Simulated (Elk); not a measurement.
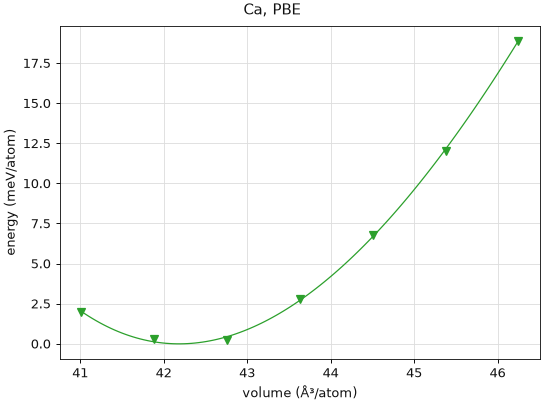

The figure shows the energy against volume for Ca, space group Fm-3m (No. 225).

Cell as given: a = 3.952 Å, b = 3.952 Å, c = 3.952 Å, α = 60.00°, β = 60.00°, γ = 60.00°; 1 atom.

Computed with Elk 11.2.3 (patched build): all-electron LAPW DFT, no spin polarisation; energies at scaled volumes of the given cell, shape and fractions fixed, counted from the fit's minimum, third-order Birch-Murnaghan fit. Level: PBE.

| setting | value |
| --- | --- |
| k mesh | 8×8×8 |
| occupations | Fermi–Dirac |
| smearing width | 0.05 eV |
| potentials | APW+lo with extra local orbitals |
| program settings | rgkmax 8 |

Tabulate the plotted points.

```tsv
volume (Å³/atom)	energy (meV/atom)
41.01	1.98
41.89	0.29
42.76	0.23
43.63	2.77
44.50	6.77
45.38	12.04
46.25	18.90
```

Keep in mind: basis light for moduli.

Time and hardware: the PBE equation of state behind this needed 57 s (wall time) on 2 threads of Arm Neoverse V2. Command: `OMP_NUM_THREADS=2 elk`. The host was shared with other jobs.
